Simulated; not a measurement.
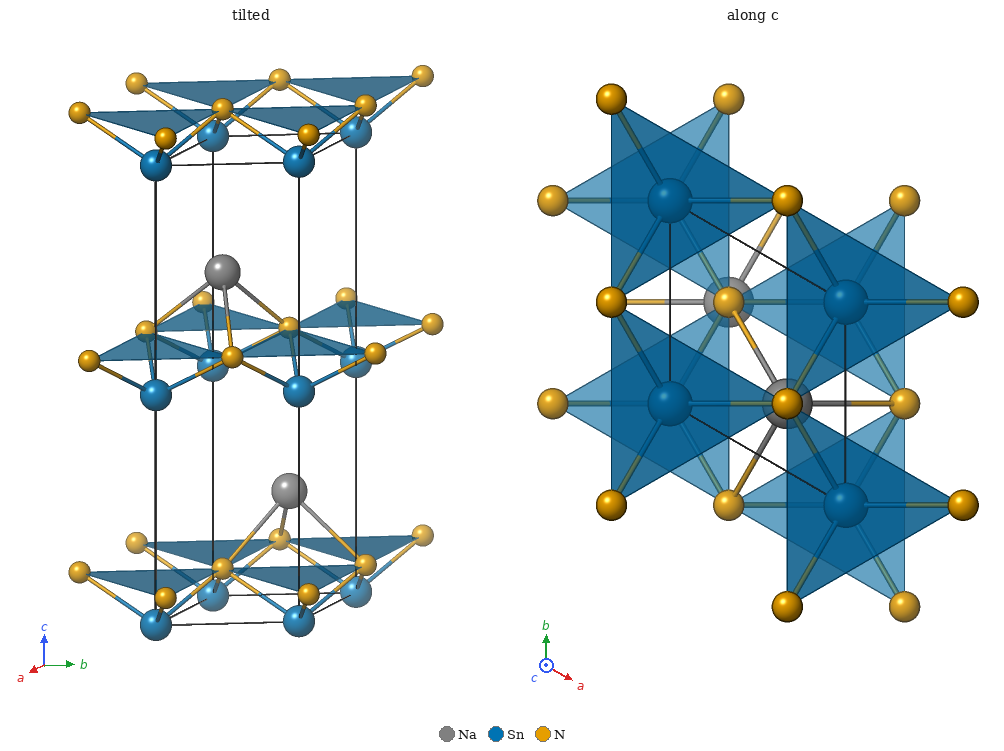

Structure drawing (polyhedral), viewed slightly off an axis and along the c axis. Lines trace the edges of the conventional unit cell. Some atoms of the next cells are drawn as well.

NaSnN, space group P6_3mc (No. 186), a = 3.367 Å, b = 3.367 Å, c = 11.015 Å, α = 90.00°, β = 90.00°, γ = 120.00°. The structure comes from a measured structure from the Crystallography Open Database. Earlier steps of the study may have refined or changed the cell and positions. It was run through an electronic-structure code as a DFT input.

This one geometry was computed with an electronic-structure code (DFT, plane waves, PAW) at four levels of theory: PBE with spin-orbit coupling, r2SCAN, LDA and PBE.

### Which level gives the highest pressure at this volume, and what does that say about its equilibrium volume?

Highest: PBE with spin-orbit coupling (0.0 GPa) and PBE (0.0 GPa), which points to the largest equilibrium volume. Lowest, with the smallest volume: LDA (-5.1 GPa). Levels within 0.5 GPa of each other can't be told apart.

### How does the band gap change with the level of theory?

LDA: a gap of 0.89 eV, indirect; PBE with spin-orbit coupling: a gap of 0.91 eV, indirect; PBE: a gap of 0.92 eV, indirect; r2SCAN: a gap of 1.33 eV, indirect.

### Collect the results in a table.

| level | cutoff (eV) | k-mesh of the run's cell | gap (eV) | pressure (GPa) |
| --- | --- | --- | --- | --- |
| PBE with spin-orbit coupling | 420 | 9×9×4 | 0.91 | 0.0 |
| r2SCAN | 500 | 9×9×4 | 1.33 | -2.5 |
| LDA | 420 | 9×9×4 | 0.89 | -5.1 |
| PBE | 420 | 9×9×4 | 0.92 | 0.0 |

Gaps are taken on the k-mesh or band path of each run.

Wall times with 6 atoms in the input: PBE single point, 1.8 min; LDA single point, 1.8 min; r2SCAN single point, 2.9 min; PBE single point with spin-orbit coupling, 3.1 min. They ran on one thread of Arm Neoverse V2. Launch command: `dft run input.yaml --threads 1 --pin off --max-ram 2560MiB --backend cpu --events-out ev --progress --plain --runs-dir out`. This isn't a like-for-like benchmark. The hosts were shared with other jobs. The program was a development build.
